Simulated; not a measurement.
**Ir: a changed input and its effect**

System: Ir (Immm, 2 atoms in the cell).
Method of run 1: DFT, PBE, plane waves, PAW, no spin polarisation.

The structure derives from a Materials Project entry. Text and figures count atoms from 1; the logs count them from 0 in places.

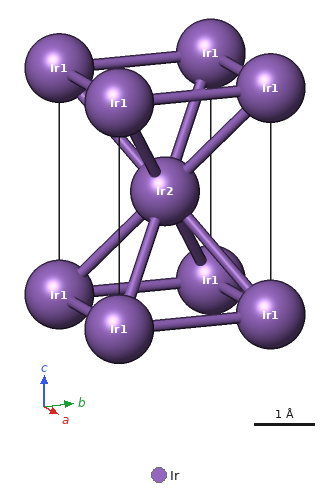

**Figure 1.** The structure as given in the input (ball-and-stick view of the cell of the calculation, seen slightly off an axis; atoms are numbered from 1 in the order of the input). Near neighbours in the crystal (not all of them lie inside the picture): Ir has 12 Ir at 2.65 to 2.75 Å.

## Input file, run 1
```yaml
crystal:
  lattice:
    - [1.8772665207, 1.8772665207, 0.0]
    - [-1.9414869585, 1.9414869585, 0.0]
    - [0.0, 0.0, 3.9116974955]
  atoms:
    - { symbol: Ir, position: [0.0, 0.0, 0.0] }
    - { symbol: Ir, position: [0.5, 0.5, 0.5] }
kpoints:
  mp_grid: { grid: [18, 18, 14] }
hamiltonian:
  xc: pbe
scf:
  occupations: { method: gaussian, width: 0.1 }
  mixing: { algorithm: anderson, beta: 0.1, ndim: 4 }
output:
  forces: true
  eigenvalues: true
  stress: true
```

Launched with:
```bash
dft run input.yaml --threads 1 --pin off --max-ram 2560MiB --backend cpu --events-out ev --progress --plain --runs-dir out
```

Hardware: 1 thread of Intel Xeon @ 2.50GHz (Skylake/Cascade Lake), 64 GiB of memory available, shared host.

## Output, shortened to warnings, some set-up lines, iterations and results (run 1)
```
Basis set: ecut = 420 eV, 553 PW (Γ), exchange–correlation on 36×40×54 points (8 copies of the dense FFT grid, shifted against one another)
Symmetry: 16 space group operations
k-points: 800 of 4536
Initial density: superposition of atomic densities (neutral atoms: chi_scale 0, normalization atom), corrected by the library's trained network
[...]
SCF iter   1: F=—  HF=-23870.569989 eV  |F-HF|=—  |Δ(HF+E_count)|=         —  Δρ=4.06e-3  dr2=6.55e-4  ethr=1.77e-3  ⟨swp⟩=4.5  Hψ=64506  notcnv=0
SCF iter   2: F=—  HF=-23870.571257 eV  |F-HF|=—  |Δ(HF+E_count)|=   1.27e-3  Δρ=3.72e-3  dr2=5.52e-4  ethr=1.93e-6  ⟨swp⟩=2.9  Hψ=37527  notcnv=0  κ⁻¹=1.0e0(r=1)
SCF iter   3: F=—  HF=-23870.573019 eV  |F-HF|=—  |Δ(HF+E_count)|=   1.76e-3  Δρ=7.66e-4  dr2=3.20e-5  ethr=1.62e-6  ⟨swp⟩=2.0  Hψ=22487  notcnv=0  κ⁻¹=1.0e-3(r=2)
SCF iter   4: F=—  HF=-23870.573053 eV  |F-HF|=—  |Δ(HF+E_count)|=   3.46e-5  Δρ=3.12e-4  dr2=4.51e-6  ethr=9.40e-8  ⟨swp⟩=2.0  Hψ=22998  notcnv=0  κ⁻¹=2.2e-5(r=3)
SCF iter   5: F=—  HF=-23870.573064 eV  |F-HF|=—  |Δ(HF+E_count)|=   1.07e-5  Δρ=4.53e-5  dr2=1.92e-7  ethr=1.33e-8  ⟨swp⟩=2.2  Hψ=20394  notcnv=0  κ⁻¹=2.5e-6(r=3)
SCF iter   6: F=-23870.573064 eV  HF=-23870.573064 eV  |F-HF|=1.17e-7  |Δ(HF+E_count)|=   7.06e-8  Δρ=3.15e-5  dr2=6.39e-8  ethr=2.94e-10  ⟨swp⟩=4.8  Hψ=57285  notcnv=0
SCF 1 converged in 6 iterations: F = -23870.573064 eV  dr2 = 6.39e-8
SCF converged after 6 iterations
Stability not checked: this state was not tested for a lower state beside it, because the mixer in use, unlike msr1, does not test its closes by its own steps (another_mixer; see scf.mixing.algorithm and scf.lower_state_search)
Free energy (F): -23870.573064 eV
Harris-Foulkes:  -23870.573064 eV  (|F-HF|=1.17e-7)
Internal energy: -23870.563746 eV  (E = F + TS)
E sigma→0 (E₀):  -23870.568405 eV
Entropy (-TS):   -0.009319 eV (-4.659 meV/atom)
Fermi energy:    25.576956 eV
--- Per-component energies (eV) ---
  E_band       = -172.059860
  E_kinetic    = 1246.499128
  E_local      = -2146.415577  (includes V_loc(G=0)·N_el)
  E_nonlocal   = 145.192275
  E_hartree    = 823.528683
  E_xc         = -536.274966
  E_vxc        = -600.659867  (∫ρ·V_xc dr)
  E_paw        = -18446.818408  (= ΣΔE_a)
  E_vpaw       = -463.736803  (= ΣTr[D̂ρ^β])
  E_aug_tail   = 0.000111  (compensation charges beyond the density's cutoff)
  E_ewald      = -4956.274991
  E_smearing   = -0.009319  (= −TS)
  E_closure    = 0.000000  (closes the sum)
  Σ components = -23870.573064   (vs F -23870.573064, Δ=0.00e0)
--- Forces (eV/Å), atoms counted from 1 ---
  atom   1  Ir    -0.00000000     0.00000000     0.00000000
  atom   2  Ir    -0.00000000     0.00000000     0.00000000
  max |Σ_I F_I| component: 4.34e-29 eV/Å
--- Stress (GPa, compression-positive) ---
       10.027901      10.026657       0.000000
       10.026657      10.027901       0.000000
        0.000000       0.000000      -0.003653
  P = ⅓ Tr σ = 6.6840 GPa (66.840 kbar)
```

The input of run 2 differs as follows (lines with − go, lines with + come):
```diff
-    - [1.8772665207, 1.8772665207, 0.0]
-    - [-1.9414869585, 1.9414869585, 0.0]
-    - [0.0, 0.0, 3.9116974955]
+    - [1.93532631, 1.93532631, 0.0]
+    - [-1.93532631, 1.93532631, 0.0]
+    - [0.0, 0.0, 3.8706526199]
+basis:
+  ecutwfc: 420
-  mixing: { algorithm: anderson, beta: 0.1, ndim: 4 }
```

How does run 2 compare with run 1?

With the same functional and potentials, run 2 lies 26.0 meV per atom lower (other lines of the input change too). The pressure goes from 6.68 to −0.02 GPa. The volume per atom goes from 14.26 to 14.50 Å³. The number of SCF iterations is the same. The irreducible k-points go from 800 to 440. The plane waves at Γ go from 553 to 569.

## Output, shortened to warnings, some set-up lines, iterations and results (run 2)
```
Basis set: ecut = 420 eV, 569 PW (Γ), exchange–correlation on 40×40×54 points (8 copies of the dense FFT grid, shifted against one another)
Symmetry: 32 space group operations
k-points: 440 of 4536
Initial density: superposition of atomic densities (neutral atoms: chi_scale 0, normalization atom), corrected by the library's trained network
[...]
SCF iter   1: F=—  HF=-23870.621892 eV  |F-HF|=—  |Δ(HF+E_count)|=         —  Δρ=3.99e-3  dr2=6.10e-4  ethr=1.77e-3  ⟨swp⟩=4.5  Hψ=35321  notcnv=0
SCF iter   2: F=—  HF=-23870.624374 eV  |F-HF|=—  |Δ(HF+E_count)|=   2.48e-3  Δρ=2.26e-3  dr2=2.08e-4  ethr=1.80e-6  ⟨swp⟩=2.9  Hψ=20806  notcnv=0
SCF iter   3: F=—  HF=-23870.625095 eV  |F-HF|=—  |Δ(HF+E_count)|=   7.21e-4  Δρ=1.43e-4  dr2=1.92e-6  ethr=6.13e-7  ⟨swp⟩=2.0  Hψ=13088  notcnv=0
SCF iter   4: F=—  HF=-23870.625089 eV  |F-HF|=—  |Δ(HF+E_count)|=   5.43e-6  Δρ=5.80e-5  dr2=2.82e-7  ethr=5.66e-9  ⟨swp⟩=1.5  Hψ=10990  notcnv=0
SCF iter   5: F=-23870.625090 eV  HF=-23870.625090 eV  |F-HF|=4.39e-9  |Δ(HF+E_count)|=   3.00e-7  Δρ=5.48e-6  dr2=6.37e-9  ethr=8.31e-10  ⟨swp⟩=2.5  Hψ=13915  notcnv=0
SCF iter   6: F=-23870.625090 eV  HF=-23870.625090 eV  |F-HF|=3.89e-10  |Δ(HF+E_count)|=   1.97e-9  Δρ=2.71e-6  dr2=1.01e-9  ethr=1.87e-11  ⟨swp⟩=2.5  Hψ=29544  notcnv=0
SCF 1 converged in 6 iterations: F = -23870.625090 eV  dr2 = 1.01e-9
SCF converged after 6 iterations
Free energy (F): -23870.625090 eV
Harris-Foulkes:  -23870.625090 eV  (|F-HF|=3.89e-10)
Internal energy: -23870.615851 eV  (E = F + TS)
E sigma→0 (E₀):  -23870.620470 eV
Entropy (-TS):   -0.009239 eV (-4.619 meV/atom)
Fermi energy:    25.045646 eV
--- Per-component energies (eV) ---
  E_band       = -187.711010
  E_kinetic    = 1244.846650
  E_local      = -2183.381651  (includes V_loc(G=0)·N_el)
  E_nonlocal   = 145.040101
  E_hartree    = 834.573221
  E_xc         = -535.676101
  E_vxc        = -599.848288  (∫ρ·V_xc dr)
  E_paw        = -18446.644728  (= ΣΔE_a)
  E_vpaw       = -463.515163  (= ΣTr[D̂ρ^β])
  E_aug_tail   = 0.000107  (compensation charges beyond the density's cutoff)
  E_ewald      = -4929.373450
  E_smearing   = -0.009239  (= −TS)
  E_closure    = 0.000000  (closes the sum)
  Σ components = -23870.625090   (vs F -23870.625090, Δ=0.00e0)
--- Forces (eV/Å), atoms counted from 1 ---
  atom   1  Ir     0.00000000    -0.00000000     0.00000000
  atom   2  Ir     0.00000000    -0.00000000     0.00000000
  max |Σ_I F_I| component: 9.86e-29 eV/Å
--- Stress (GPa, compression-positive) ---
       -0.052088      -0.000000       0.000000
       -0.000000      -0.052088       0.000000
        0.000000       0.000000       0.054042
  P = ⅓ Tr σ = -0.0167 GPa (-0.167 kbar)
```

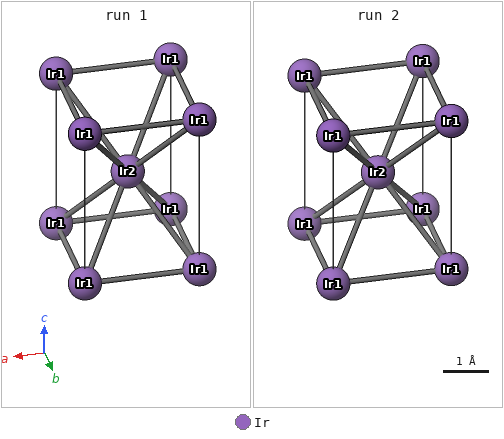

**Figure 2.** The two input geometries at one scale (ball-and-stick view of the cell of the calculation, seen at an oblique angle). The atoms keep their places relative to the cell (all moves are under 0.005 Å). The volume changes by +1.7 %, with a 2.655 → 2.737 Å (+3.1 %), b 2.746 → 2.737 Å (−0.3 %), c 3.912 → 3.871 Å (−1.0 %). Among the contacts that change: Ir1–Ir1 2.655 → 2.737 Å.

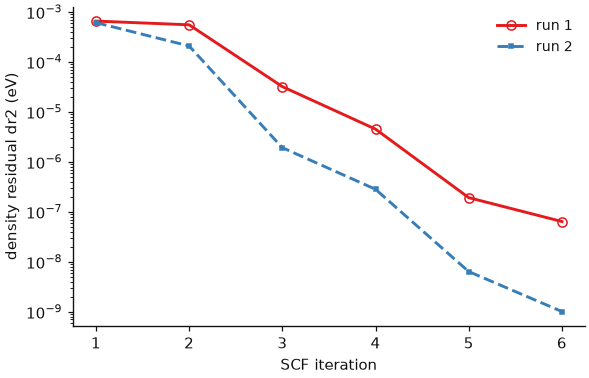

**Figure 3.** Convergence of the two runs: density residual dr2 against the SCF iteration. Run 1 takes 6 iterations in all, and run 2 takes 6.

## The two runs side by side

| quantity | run 1 | run 2 |
| --- | --- | --- |
| outcome | converged | converged |
| free energy per atom (eV) | −11935.2865 | −11935.3125 |
| energy per atom, smearing taken to zero (eV) | −11935.2842 | −11935.3102 |
| gap on the mesh (eV) | 0.00 | 0.00 |
| pressure (GPa) | 6.68 | −0.02 |
| volume per atom (Å³) | 14.26 | 14.50 |
| largest force (eV/Å) | 0.000 | 0.000 |
| SCF iterations | 6 | 6 |
| irreducible k-points | 800 | 440 |
| plane waves at Γ | 553 | 569 |
| wall time (shared host) | 18 s | 18 s |

For both runs: Spin–orbit coupling is left out, which matters for Ir.
